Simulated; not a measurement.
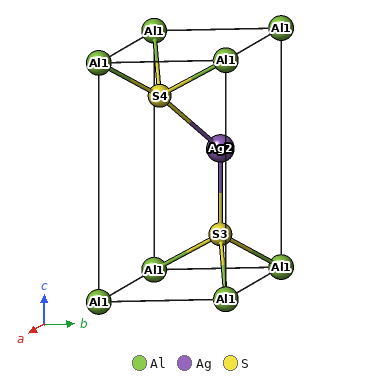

The system is AlAgS₂ (P3m1, No. 156; 4 atoms in the cell); the picture shows the reference structure. The cell is strained homogeneously, by one strain along x and y and another along z, with fractional coordinates fixed (x along [1 0 0], z along [0 0 1] of the conventional cell). First axis: strain along x and y. Second axis: strain along z. The grid has 5 × 5 points. At 2 points there is no value. Points are written as (first, second). All energies are given in meV/atom relative to the lowest grid point. The reference cell is the one listed in the database, not relaxed at this level. All numbers below come from DFT PBEsol, scalar-relativistic, plane waves, PAW. Settings: cutoff 420 eV, k-mesh 9×9×4 in the order of the run's cell vectors, gaussian smearing 0.05 eV, no spin polarisation.

Its coordinates:

```
CELL_PARAMETERS angstrom
3.50000 0.00000 0.00000
-1.75000 3.03109 0.00000
0.00000 0.00000 6.84000
ATOMIC_POSITIONS crystal
Al 0.00000 0.00000 0.00000
Ag 0.33333 0.66667 0.54500
S 0.33333 0.66667 0.18600
S 0.66667 0.33333 0.81400
```

Range: strain along x and y from −3.0 to 3.0 %; strain along z from −3.0 to 3.0 %.

**What landscape does the calculation give?**

The lowest grid point is at (0.0 %, 0.0 %). No other kind of well shows on this grid. The highest grid point, (−3.0 %, −3.0 %), lies 42.5 meV/atom above the lowest. Round the minimum the valley is somewhat tilted: raising strain along x and y shifts the best value of strain along z downwards (coupling k₁₂/√(k₁₁k₂₂) about 0.4). The gap on the k-mesh is 1.7 eV at the lowest point and runs from 1.2 to 2.0 eV over the map.

| strain along z ↓, strain along x and y → | −3.0 | −1.5 | 0.0 | 1.5 | 3.0 |
| --- | --- | --- | --- | --- | --- |
| 3.0 | 22.8 | 12.3 | 12.2 | 21.6 | 39.3 |
| 1.5 | 19.8 | 6.4 | 3.9 | – | 26.6 |
| 0.0 | 21.7 | 5.3 | 0.0 | 4.6 | 17.9 |
| −1.5 | 29.2 | 9.4 | 1.0 | – | 13.7 |
| −3.0 | 42.5 | 19.1 | 7.4 | 6.2 | 14.3 |

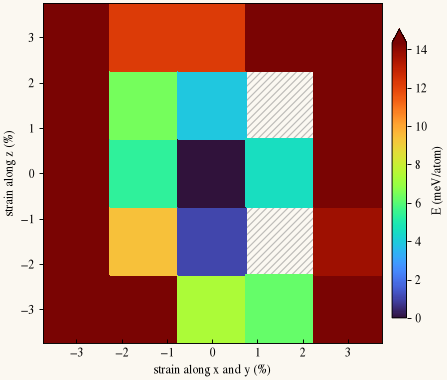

In the figure: one coloured cell a grid point, one colour for all values above the top of the scale, hatched blanks where no value was computed.
